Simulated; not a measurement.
## Run report: TiGa, single-point calculation

- system: TiGa (P4/mmm, 2 atoms in the cell)
- method: DFT, LDA, all-electron LAPW, scalar-relativistic, no spin polarisation

The structure derives from a Materials Project entry. It belongs to a series of runs on one base structure; here: no spin polarisation, LAPW. Figures and captions count atoms from 1; the log counts them from 0 in places.

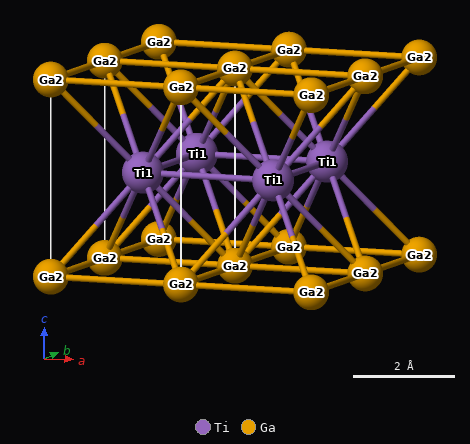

Fig. 1: The structure as given in the input (ball-and-stick view of the cell of the calculation, repeated 2 × 2 × 1, seen slightly off an axis; atoms are numbered from 1 in the order of the input). Near neighbours in the crystal (not all of them lie inside the picture): Ti has 8 Ga at 2.80 Å and 4 Ti at 2.80 Å; Ga has 4 Ga at 2.80 Å and 8 Ti at 2.80 Å.

The input:
```yaml
crystal:
  lattice:
    - [2.7959607906, 0.0, 0.0]
    - [0.0, 2.7959607906, 0.0]
    - [0.0, 0.0, 3.95288802]
  atoms:
    - { symbol: Ti, position: [0.5, 0.5, 0.5] }
    - { symbol: Ga, position: [0.0, 0.0, 0.0] }
kpoints:
  mp_grid: { grid: [14, 14, 10] }
scf:
  occupations: { method: fermi_dirac, width: 0.05 }
  lower_state_search: "off"
hamiltonian:
  xc: lda
  pseudopotentials: { kind: all_electron, lapw: { basis_error: 0.0005 } }
output:
  forces: true
  stress: true
  eigenvalues: false
  populations: true
  dos: { projected: true, de: 0.1, e_range: [-8, 5] }
```

Run on 1 thread of Arm Neoverse V2, 24 GiB of memory available, shared host.

Command:
```bash
dft run input.yaml --threads 1 --pin off --max-ram 3072MiB --backend cpu --events-out ev --progress --plain --runs-dir out
```

The program's output:
```
settings of this run that can trade accuracy for cost: output.eigenvalues: false. Do not mix this run's numbers with those of runs without the same settings; the input reference describes each key
Ti: projections on atomic orbitals take those of the free atom 1s2 2s2 2p6 3s2 3p6 3d2 4s2, of charge +0.00 (hamiltonian.pseudopotentials.projection_atoms)
Ga: projections on atomic orbitals take those of the free atom 1s2 2s2 2p6 3s2 3p6 3d10 4s2 4p1, of charge +0.00 (hamiltonian.pseudopotentials.projection_atoms)
LAPW: plane waves up to 8.180 Å⁻¹, error target 5.0e-4 eV per atom; small_component_spin mean_spin; Ti in spheres of 1.398 Å, 12 of its electrons in bands, Dirac shells []; Ga in spheres of 1.398 Å, 21 of its electrons in bands, Dirac shells [] (how accurate: hamiltonian.pseudopotentials.lapw.basis_error, Limitations)
Engine: dft, aarch64-unknown-linux-gnu
Pseudopotentials: kind: all_electron
Pseudopotential: Ti, LAPW, valence charge 12, lapw/all_electron/scalar/gaussian/Ti, Koelling and Harmon's equation, gaussian nucleus
Pseudopotential: Ga, LAPW, valence charge 21, lapw/all_electron/scalar/gaussian/Ga, Koelling and Harmon's equation, gaussian nucleus
Functional definition: SPW92
  exchange = slater_x
  correlation = pw_c
Crystal: 2 atoms, lattice volume = 30.901 Å³
Basis set: ecut = 254.94002840368523 eV, 287 PW (Γ), exchange–correlation at level 2
Bands: 21, of which v1, the nominal top of the filled ones, is band 17 counted from 1 (16 counted from 0)
Symmetry: 16 space group operations
Space group: P4/mmm (ITA 123), of the structure as read, at distance tolerance 3.1e-5 Å
k-points: 216 of 1960
Non-local potential: Ti, projectors of the file, none
Non-local potential: Ga, projectors of the file, none
Initial density: superposition of atomic densities (chi_scale 0.1, normalization cell, long waves kept (reshape's long-wave potential 0.00 eV rms))
Initial wavefunctions: plane waves of lowest kinetic energy (no species holds an atomic orbital)
Functional: x = slater, c = lda
iter 1 solved again at ethr=9.57e-4 eV; its pass at ethr=1.00e-1 eV (dr2=3.16e-1 eV) is discarded
SCF iter   1: F=—  HF=-76009.380966 eV  |F-HF|=—  |Δ(HF+E_count)|=         —  Δρ=2.33e-2  dr2=3.16e-1  ethr=9.57e-4  ⟨swp⟩=2.5  Hψ=30275  notcnv=0
preconditioner: auto → Kerker (q_TF=auto, 2.758 Å⁻¹)  [metal: Δε(μ)=0.012 eV  Ē_g=11.649 eV  σ=0.050 eV  W_gap=0.06  n_scr=14 (ndim 8)  ℏωp=27.5 eV  f_vac=0.000  D(μ)=1.33/eV (n_scr^D=14)]
SCF iter   2: F=—  HF=-76009.132214 eV  |F-HF|=—  |Δ(HF+E_count)|=   2.49e-1  Δρ=1.34e-2  dr2=1.27e-1  ethr=9.57e-4  ⟨swp⟩=2.0  Hψ=14262  notcnv=0  defer=1
SCF iter   3: F=—  HF=-76009.079696 eV  |F-HF|=—  |Δ(HF+E_count)|=   5.25e-2  Δρ=9.51e-3  dr2=6.51e-2  ethr=3.85e-4  ⟨swp⟩=2.0  Hψ=13411  notcnv=0
SCF iter   4: F=—  HF=-76009.057112 eV  |F-HF|=—  |Δ(HF+E_count)|=         —  Δρ=4.17e-3  dr2=1.01e-2  ethr=1.97e-4  ⟨swp⟩=2.0  Hψ=14189  notcnv=0
the basis was enlarged: its passes take 295.3 KiB over the memory plan, 1 of 1 planned eigensolver slots
SCF iter   5: F=—  HF=-76009.056389 eV  |F-HF|=—  |Δ(HF+E_count)|=   7.23e-4  Δρ=3.00e-3  dr2=8.90e-3  ethr=3.07e-5  ⟨swp⟩=2.1  Hψ=13457  notcnv=0
iter 6 solved again at ethr=5.15e-7 eV; its pass at ethr=2.70e-5 eV (dr2=1.70e-4 eV) is discarded
SCF iter   6: F=—  HF=-76009.052720 eV  |F-HF|=—  |Δ(HF+E_count)|=   3.67e-3  Δρ=6.26e-4  dr2=1.69e-4  ethr=5.15e-7  ⟨swp⟩=2.1  Hψ=22669  notcnv=0
SCF iter   7: F=—  HF=-76009.052673 eV  |F-HF|=—  |Δ(HF+E_count)|=   4.76e-5  Δρ=1.74e-4  dr2=7.21e-6  ethr=5.11e-7  ⟨swp⟩=2.3  Hψ=13441  notcnv=0
SCF iter   8: F=—  HF=-76009.052672 eV  |F-HF|=—  |Δ(HF+E_count)|=   6.63e-7  Δρ=6.00e-5  dr2=1.95e-6  ethr=2.19e-8  ⟨swp⟩=2.0  Hψ=13361  notcnv=0
SCF iter   9: F=—  HF=-76009.052672 eV  |F-HF|=—  |Δ(HF+E_count)|=   4.93e-7  Δρ=2.67e-5  dr2=4.82e-7  ethr=5.91e-9  ⟨swp⟩=2.0  Hψ=13355  notcnv=0
SCF iter  10: F=-76009.052672 eV  HF=-76009.052672 eV  |F-HF|=5.14e-9  |Δ(HF+E_count)|=   1.67e-7  Δρ=6.38e-6  dr2=2.10e-8  ethr=1.46e-9  ⟨swp⟩=2.0  Hψ=13355  notcnv=0
SCF 1 converged in 10 iterations: F = -76009.052672 eV  dr2 = 2.10e-8
```

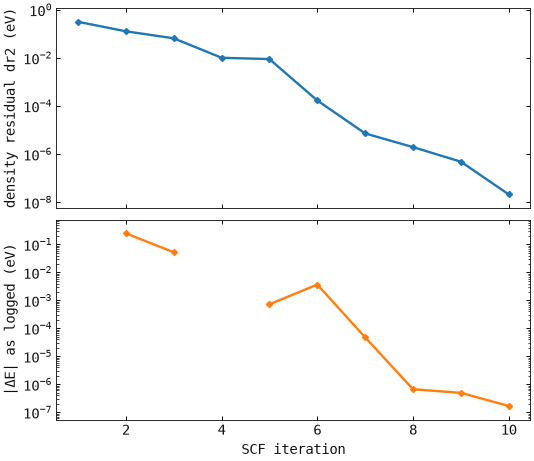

Fig. 2: Convergence of the self-consistent field: density residual dr2 and size of the energy change against the SCF iteration. The residual falls at every step.

```
SCF converged after 10 iterations
Free energy (F): -76009.052672 eV
Harris-Foulkes:  -76009.052672 eV  (|F-HF|=5.14e-9)
Internal energy: -76009.039296 eV  (E = F + TS)
E sigma→0 (E₀):  -76009.045984 eV
Entropy (-TS):   -0.013375 eV (-6.688 meV/atom)
Fermi energy:    14.966175 eV
--- Per-component energies (eV) ---
  E_band       = -830.641674
  E_kinetic    = 77233.943608
  E_xc         = -3081.754264
  E_electrostatic = -150161.228640  (all electrons and nuclei)
  E_smearing   = -0.013375  (= −TS)
  E_closure    = 0.000000  (closes the sum)
  E_atoms      = -75996.879838  (free atoms, spherical and without spin; not in F)
  Σ components = -76009.052672   (vs F -76009.052672, Δ=0.00e0)
  Basis errors (estimates in eV, not in F): energy 8.5e-5 per atom: plane waves 7.0e-5 (3.5e-5 summed), levels above the bands 4.5e-43, relativity 2.1e-9, radial functions 1.5e-5, core shells 6.9e-8; eigenvalues (radial functions only) 5.4e-7; not estimated: angular momenta, meshes, grids; target (lapw.basis_error) 5.0e-4; muffin-tin radii Ti 1.398 Å, Ga 1.398 Å
--- Forces (eV/Å), atoms counted from 1 ---
  atom   1  Ti     0.00000000    -0.00000000    -0.00000000
  atom   2  Ga    -0.00000000     0.00000000     0.00000000
  max |Σ_I F_I| component: 1.18e-30 eV/Å
--- Stress (GPa, compression-positive) ---
       -6.823290       0.000000       0.000000
        0.000000      -6.823290       0.000000
        0.000000       0.000000      -7.158752
  P = ⅓ Tr σ = -6.9351 GPa (-69.351 kbar)
--- Band table (eV; the first three rows and the last of 216) ---
  k-point 0: bands = ["-127.5726", "-78.8061", "-78.8061", "-78.7550", "-41.1663", "-17.8864", "-17.4084", "-17.4084", "0.0637", "0.2442", "0.4306", "0.4306", "0.4755", "4.6620", "13.2731", "14.0460", "14.5383", "17.1455", "17.1455", "18.1599", "21.6092"]
  k-point 1: bands = ["-127.5726", "-78.8061", "-78.8061", "-78.7550", "-41.1662", "-17.8890", "-17.4084", "-17.4084", "0.0642", "0.2472", "0.4312", "0.4312", "0.4756", "4.7567", "12.7325", "14.0510", "14.8004", "17.0779", "17.0779", "18.1598", "22.0621"]
  k-point 2: bands = ["-127.5726", "-78.8061", "-78.8061", "-78.7550", "-41.1659", "-17.8959", "-17.4083", "-17.4083", "0.0655", "0.2551", "0.4329", "0.4329", "0.4758", "5.0292", "11.7126", "14.0641", "15.1284", "16.9130", "16.9130", "18.1594", "23.2634"]
  k-point 215: bands = ["-127.5720", "-78.8109", "-78.8109", "-78.7543", "-41.0309", "-17.8674", "-17.8674", "-17.7756", "0.1509", "0.2910", "0.2910", "0.5073", "0.6212", "12.0464", "12.2311", "12.2311", "14.4182", "17.0485", "19.2016", "19.4968", "19.9983"]
--- Löwdin populations: 2 sites ---
  site symbol       q [e]
     0     Ti     21.3867
     1     Ga     31.5679
  spilling = 0.000856 (of n_electrons = 53.000000)
settings of this run that can trade accuracy for cost: output.eigenvalues: false. Do not mix this run's numbers with those of runs without the same settings; the input reference describes each key
```

File populations.tsv:
```
# site	symbol	l	j	q
# orbitals = lowdin
# n_electrons = 53.000000
# spilling = 0.000856
# projection_atom_Ti: 1s2 2s2 2p6 3s2 3p6 3d2 4s2
# projection_atom_Ga: 1s2 2s2 2p6 3s2 3p6 3d10 4s2 4p1
0	Ti	0_1S	-	1.999953
0	Ti	0_2S	-	1.997345
0	Ti	0_3S	-	1.939641
0	Ti	0_4S	-	0.440362
0	Ti	1_2P	-	5.999952
0	Ti	1_3P	-	5.984356
0	Ti	2_3D	-	3.025081
1	Ga	0_1S	-	1.999986
1	Ga	0_2S	-	1.999368
1	Ga	0_3S	-	1.986309
1	Ga	0_4S	-	1.126746
1	Ga	1_2P	-	5.999980
1	Ga	1_3P	-	5.995743
1	Ga	1_4P	-	2.477295
1	Ga	2_3D	-	9.982518
```

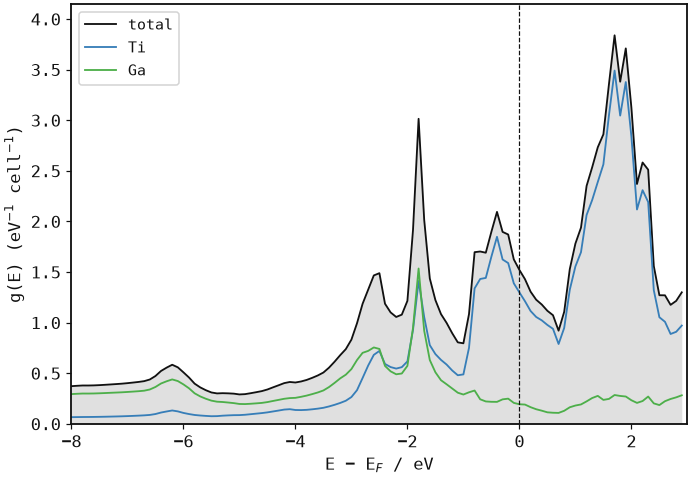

Fig. 3: Density of states (projected on atomic shells), with energies from the Fermi level. There are states at the Fermi level: a metal at this level of theory.

Key numbers:

| quantity | value |
| --- | --- |
| outcome | converged |
| space group (tolerance 0.01 Å) | P4/mmm (123) |
| electrons in bands (core shells apart) | 33 |
| free energy | −76009.0527 eV |
| Fermi energy | 14.966 eV |
| pressure | −6.94 GPa |
| electronic character | metal |
| largest force (length of the vector) | under 0.001 eV/Å |
| wall time | 38 s |
| peak memory | 0.7 GiB |

Remarks:

The cell is under a tension of 6.9 GPa at this level, so it is not at its equilibrium volume.
